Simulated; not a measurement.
**TiCdO3: single-point calculation**

The run: single-point calculation of TiCdO3 (R-3, 10 atoms in the cell). Method and program: DFT, r2SCAN, plane waves, PAW, no spin polarisation.

The structure derives from an entry of the Crystallography Open Database. The geometry comes from this level: r2SCAN. It belongs to a series of runs on one base structure; here: volume -6%. Figures and captions count atoms from 1; the log counts them from 0 in places.

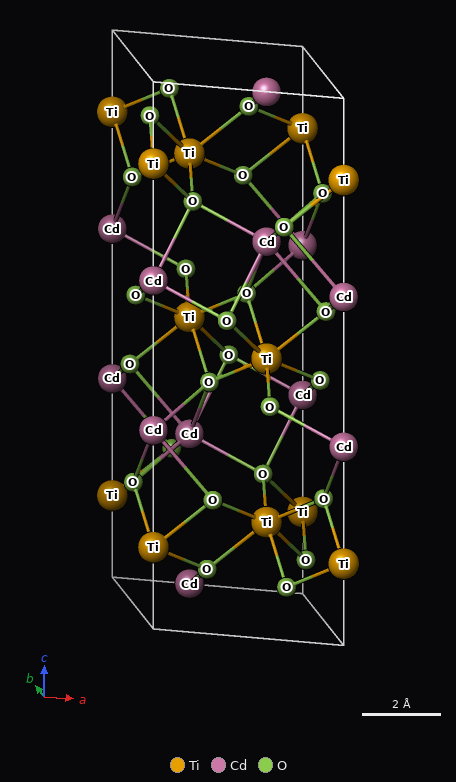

Fig. 1: The input geometry (ball-and-stick view of the cell 3 times as large as that of the calculation, set on its symmetry axes, seen slightly off an axis).

**The input**
```yaml
crystal:
  lattice:
    - [2.5702257316, 1.4839205181, 4.854749081]
    - [-2.5702257316, 1.4839205181, 4.854749081]
    - [0.0, -2.9678410361, 4.8547490811]
  atoms:
    - { symbol: Ti, position: [0.8505739512, 0.8505739512, 0.8505739512] }
    - { symbol: Ti, position: [0.1494260488, 0.1494260488, 0.1494260488] }
    - { symbol: Cd, position: [0.6368783635, 0.6368783635, 0.6368783635] }
    - { symbol: Cd, position: [0.3631216365, 0.3631216365, 0.3631216365] }
    - { symbol: O, position: [0.8043670001, 0.0362232809, 0.4369431712] }
    - { symbol: O, position: [0.0362232809, 0.4369431712, 0.8043670001] }
    - { symbol: O, position: [0.4369431712, 0.8043670001, 0.0362232809] }
    - { symbol: O, position: [0.1956329999, 0.9637767191, 0.5630568288] }
    - { symbol: O, position: [0.9637767191, 0.5630568288, 0.1956329999] }
    - { symbol: O, position: [0.5630568288, 0.1956329999, 0.9637767191] }
kpoints:
  mp_grid: { grid: [6, 6, 6] }
hamiltonian:
  xc: r2scan
scf:
  occupations: { method: fixed }
  n_extra_bands: 6
output:
  forces: true
  stress: true
  eigenvalues: true
```

Launched with:
```bash
dft run input.yaml --threads 2 --pin off --max-ram 3686MiB --backend cpu --events-out ev --progress --plain --runs-dir out
```

**Log**
```
scf.n_extra_bands = 6 over 50 filled bands (N_el = 100.0): the run solves 56 bands
Engine: dft, aarch64-unknown-linux-gnu
Pseudopotentials: kind: paw
Pseudopotential: Ti, paw, valence charge 12, recommended cutoff 500 eV (meta_gga), Ti.paw
Pseudopotential: Cd, paw, valence charge 20, recommended cutoff 500 eV (meta_gga), Cd.paw
Pseudopotential: O, paw, valence charge 6, recommended cutoff 500 eV (meta_gga), O.paw
Functional definition: r2SCAN
  parameter k0 = 0.174
  parameter k1 = 0.065
  parameter a1 = 4.9479
  exchange = r2scan_x(k0 = k0, k1 = k1, a1 = a1)
  correlation = r2scan_c
Crystal: 10 atoms, lattice volume = 111.096 Å³
Basis set: ecut = 500 eV, 2843 PW (Γ), exchange–correlation on 180×180×180 points (64 copies of the dense FFT grid, shifted against one another)
Bands: 56, of which v1, the nominal top of the filled ones, is band 50 counted from 1 (49 counted from 0)
Symmetry: 6 space group operations
Space group: R-3 (ITA 148), of the structure as read, at distance tolerance 4.8e-5 Å
k-points: 40 of 216
Non-local potential: Ti, projectors of the file, l = 0: 3, l = 1: 2, l = 2: 3, l = 3: 1
Non-local potential: Cd, projectors of the file, l = 0: 3, l = 1: 2, l = 2: 2, l = 3: 1
Non-local potential: O, projectors of the file, l = 0: 2, l = 1: 2, l = 2: 1
PAW form: soft (Blöchl's): semilocal exchange-correlation on the pseudo side does not see the compensation charge
PAW frozen core: Ti, regenerated for the run's functional (the file was generated under x = pbe(κ = 0.804, μ = 0.2195149727645171), c = pbe(β = 0.06672455060314922))
PAW frozen core: Cd, regenerated for the run's functional (the file was generated under x = pbe(κ = 0.804, μ = 0.2195149727645171), c = pbe(β = 0.06672455060314922))
PAW frozen core: O, regenerated for the run's functional (the file was generated under x = pbe(κ = 0.804, μ = 0.2195149727645171), c = pbe(β = 0.06672455060314922))
PAW one-centre angular grid: Ti, 590 points (default); XC on 160 Gauss nodes
PAW one-centre angular grid: Cd, 590 points (default); XC on 160 Gauss nodes
PAW one-centre angular grid: O, 302 points (default); XC on 160 Gauss nodes
Initial density: superposition of atomic densities (neutral atoms: chi_scale 0, normalization atom), corrected by the library's trained network
Initial wavefunctions: pseudopotential atomic-orbital guess
Functional: x = r2scan, c = r2scan; τ floored in thin density (d = 2e-4 eV/Å³)
SCF iter   1: F=—  HF=-24966.068561 eV  |F-HF|=—  |Δ(HF+E_count)|=         —  Δρ=1.88e-2  dr2=4.46e-1  dr2_τ=5.63e-1  ethr=1.77e-3  ⟨swp⟩=4.5  Hψ=6747  notcnv=0  defer=83
preconditioner: auto → Resta (q_TF=auto, 2.681 Å⁻¹)  ε∞=8.0  [insulator: Δε(μ)=4.009 eV  Ē_g=11.010 eV  n_scr=34 (ndim 8)  ℏωp=29.1 eV  f_vac=0.034  ε∞_Penn≈8.0]
SCF iter   2: F=—  HF=-24966.213204 eV  |F-HF|=—  |Δ(HF+E_count)|=   1.45e-1  Δρ=7.35e-3  dr2=2.13e-2  dr2_τ=1.76e-2  ethr=4.46e-4  ⟨swp⟩=3.0  Hψ=4521  notcnv=0  defer=130
SCF iter   3: F=—  HF=-24966.215630 eV  |F-HF|=—  |Δ(HF+E_count)|=   2.43e-3  Δρ=3.71e-3  dr2=6.80e-3  dr2_τ=1.03e-3  ethr=2.13e-5  ⟨swp⟩=2.0  Hψ=3623  notcnv=0  defer=153
SCF iter   4: F=—  HF=-24966.216834 eV  |F-HF|=—  |Δ(HF+E_count)|=   1.20e-3  Δρ=1.05e-3  dr2=6.07e-4  dr2_τ=1.36e-4  ethr=6.80e-6  ⟨swp⟩=2.0  Hψ=2976  notcnv=0  defer=159
SCF iter   5: F=—  HF=-24966.216823 eV  |F-HF|=—  |Δ(HF+E_count)|=   1.14e-5  Δρ=1.88e-4  dr2=4.40e-5  dr2_τ=3.31e-6  ethr=6.07e-7  ⟨swp⟩=2.7  Hψ=4269  notcnv=0  defer=63
SCF iter   6: F=—  HF=-24966.216999 eV  |F-HF|=—  |Δ(HF+E_count)|=   1.76e-4  Δρ=6.55e-5  dr2=5.22e-6  dr2_τ=2.82e-7  ethr=4.40e-8  ⟨swp⟩=2.0  Hψ=2934  notcnv=0  defer=64
SCF iter   7: F=—  HF=-24966.216998 eV  |F-HF|=—  |Δ(HF+E_count)|=   7.12e-7  Δρ=1.97e-5  dr2=5.61e-7  dr2_τ=2.86e-8  ethr=5.22e-9  ⟨swp⟩=2.0  Hψ=3408  notcnv=0  defer=64
SCF iter   8: F=—  HF=-24966.216998 eV  |F-HF|=—  |Δ(HF+E_count)|=   6.39e-8  Δρ=8.53e-6  dr2=1.20e-7  dr2_τ=3.95e-9  ethr=1.00e-10  ⟨swp⟩=9.9  Hψ=9039  notcnv=0
SCF iter   9: F=-24966.216998 eV  HF=-24966.216998 eV  |F-HF|=1.37e-8  |Δ(HF+E_count)|=   1.06e-8  Δρ=3.59e-6  dr2=1.82e-8  dr2_τ=1.08e-9  ethr=1.00e-10  ⟨swp⟩=4.1  Hψ=6920  notcnv=0
SCF 1 converged in 9 iterations: F = -24966.216998 eV  dr2 = 1.82e-8
  greatest PAW one-centre occupation: 1.002 electrons in one spin orbital (limit 2), on the Cd atom at site 3 (counted from 0), in its partial waves of l = 1
```

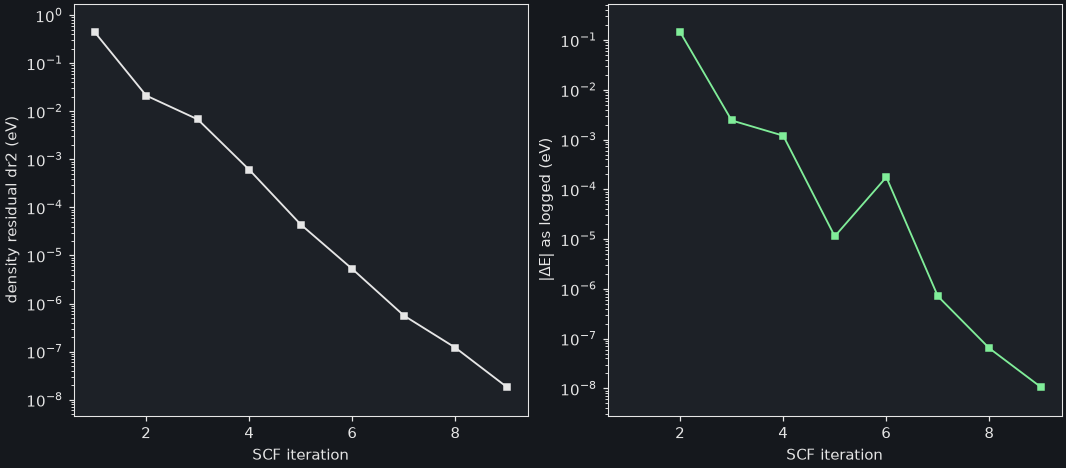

Fig. 2: Convergence of the self-consistent field: density residual dr2 and size of the energy change against the SCF iteration. The residual falls at every step.

```
SCF converged after 9 iterations
Free energy (F): -24966.216998 eV
Harris-Foulkes:  -24966.216998 eV  (|F-HF|=1.37e-8)
Internal energy: -24966.216998 eV  (E = F + TS)
E sigma→0 (E₀):  -24966.216998 eV
Fermi energy:    10.328993 eV
--- Per-component energies (eV) ---
  E_band       = -1173.052137
  E_kinetic    = 2631.354207
  E_local      = -9542.896270  (includes V_loc(G=0)·N_el)
  E_nonlocal   = 364.109070
  E_hartree    = 4193.836162
  E_xc         = -969.999032
  E_vxc        = -1400.257441  (∫ρ·V_xc dr)
  E_paw        = -11287.337679  (= ΣΔE_a)
  E_vpaw       = -1706.036581  (= ΣTr[D̂ρ^β])
  E_aug_tail   = 0.006164  (compensation charges beyond the density's cutoff)
  E_vtau       = 92.995767  (kinetic-family band-sum trace: ∫τ·v_τ [+ j·A + Jᵃ·Aᵃ] dr)
  E_ewald      = -10353.461518
  E_core_change = -1.828101  (= ΣΔE_core)
  E_smearing   = -0.000000  (= −TS)
  E_closure    = 0.000000  (closes the sum)
  Σ components = -24966.216998   (vs F -24966.216998, Δ=0.00e0)
--- Forces (eV/Å), atoms counted from 1 ---
  atom   1  Ti    -0.00000000    -0.00000000    -0.23860949
  atom   2  Ti     0.00000000     0.00000000     0.23860949
  atom   3  Cd     0.00000000    -0.00000000    -0.02829635
  atom   4  Cd    -0.00000000     0.00000000     0.02829635
  atom   5  O     -0.18250119    -0.26311314    -0.42733547
  atom   6  O     -0.13661207     0.28960723    -0.42733547
  atom   7  O      0.31911325    -0.02649410    -0.42733547
  atom   8  O      0.18250119     0.26311314     0.42733547
  atom   9  O      0.13661207    -0.28960723     0.42733547
  atom  10  O     -0.31911325     0.02649410     0.42733547
  max |Σ_I F_I| component: 1.11e-16 eV/Å
--- Stress (GPa, compression-positive) ---
       14.476145      -0.000001      -0.000000
        0.000001      14.476145      -0.000000
       -0.000000      -0.000000      12.384257
  P = ⅓ Tr σ = 13.7788 GPa (137.788 kbar)
--- Band table (eV; the first three rows and the last of 40) ---
  k-point 0: bands = ["-92.1026", "-92.1008", "-52.3103", "-52.3103", "-52.3039", "-52.3038", "-52.2960", "-52.2960", "-47.6411", "-47.5876", "-23.0762", "-23.0762", "-22.9111", "-22.7901", "-22.7872", "-22.7872", "-8.3118", "-7.0413", "-7.0413", "-6.8122", "-6.8108", "-6.8108", "3.7163", "3.7163", "3.7576", "3.7576", "3.7740", "4.2134", "4.2541", "4.2541", "4.2640", "4.2640", "5.3394", "6.6591", "6.7566", "6.7566", "7.2821", "7.2821", "7.5336", "7.5336", "7.7685", "8.1621", "8.7410", "8.7970", "8.7970", "9.7504", "9.7988", "9.7988", "10.2680", "10.2680", "14.1829", "14.8774", "15.0595", "15.0595", "15.1054", "15.1054"]
  k-point 1: bands = ["-92.1025", "-92.1009", "-52.3106", "-52.3100", "-52.3043", "-52.3034", "-52.2963", "-52.2957", "-47.6380", "-47.5908", "-23.0829", "-23.0650", "-22.9013", "-22.8208", "-22.7858", "-22.7734", "-8.2124", "-7.0647", "-7.0457", "-6.9067", "-6.8399", "-6.7681", "3.6425", "3.6813", "3.7503", "3.7741", "3.9329", "4.1220", "4.1781", "4.2212", "4.3325", "4.3629", "5.4463", "6.3682", "6.4155", "6.9879", "7.0905", "7.3193", "7.5103", "7.5956", "7.8100", "8.5775", "8.8278", "8.8944", "9.0730", "9.3021", "9.7472", "9.9529", "10.0418", "10.2490", "14.1338", "14.7883", "14.9851", "15.0419", "15.1134", "15.2365"]
  k-point 2: bands = ["-92.1022", "-92.1012", "-52.3110", "-52.3093", "-52.3052", "-52.3023", "-52.2973", "-52.2953", "-47.6299", "-47.5989", "-23.0954", "-23.0371", "-22.8787", "-22.8632", "-22.7930", "-22.7641", "-7.9514", "-7.1892", "-7.0614", "-7.0339", "-6.8636", "-6.7574", "3.6033", "3.6575", "3.7792", "3.8046", "3.9243", "4.0579", "4.1736", "4.2926", "4.3202", "4.4326", "5.6793", "5.8879", "6.2930", "6.8235", "7.1498", "7.3458", "7.4643", "7.7643", "8.0453", "8.4417", "8.7610", "8.9955", "9.2859", "9.4178", "9.7739", "9.8437", "10.0057", "10.1830", "14.1669", "14.5969", "14.7962", "15.0356", "15.2175", "15.4293"]
  k-point 39: bands = ["-92.1026", "-92.1008", "-52.3103", "-52.3103", "-52.3041", "-52.3037", "-52.2959", "-52.2959", "-47.6411", "-47.5876", "-23.0767", "-23.0767", "-22.9142", "-22.7885", "-22.7869", "-22.7869", "-8.0096", "-7.1870", "-6.9590", "-6.9590", "-6.8909", "-6.8909", "3.7641", "3.7641", "3.8143", "3.8143", "3.8786", "3.9422", "4.1413", "4.1413", "4.1899", "4.1899", "6.4885", "6.8533", "6.8533", "7.1641", "7.1641", "7.1772", "7.2658", "7.4917", "7.9363", "7.9363", "8.5730", "8.6045", "8.6045", "9.0210", "9.7752", "9.7752", "10.0878", "10.0878", "14.4377", "14.9018", "15.0433", "15.0433", "15.2172", "15.2172"]
```

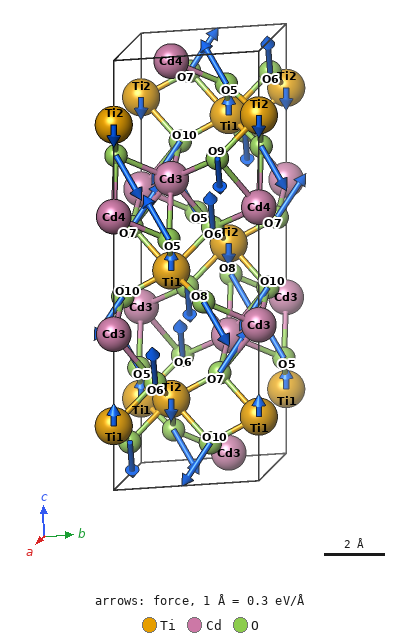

Fig. 3: Forces on the atoms as blue arrows (ball-and-stick view of the cell 3 times as large as that of the calculation, set on its symmetry axes, seen slightly off an axis; atoms are numbered from 1 in the order of the input); the smallest are left out. The largest act on all 6 O atoms (0.53 eV/Å); Ti1, Ti2 (0.24 eV/Å). The geometry is not a stationary point of this energy.

**Summary**

| quantity | value |
| --- | --- |
| outcome | converged |
| space group (tolerance 0.01 Å) | R-3 (148) |
| electrons treated | 100 |
| free energy | −24966.2170 eV |
| Fermi energy | 10.329 eV |
| gap on the k-point mesh | 3.73 eV |
| pressure | 13.78 GPa |
| largest force (length of the vector) | 0.534 eV/Å |
| hardware | 2 threads of Arm Neoverse V2, 24 GiB of memory available, shared host |
| wall time | 15 s (CPU time 29 s) |
| peak memory | 0.93 GiB |

**Remarks**

The cell is under a pressure of 13.8 GPa at this level, so it is not at its equilibrium volume.
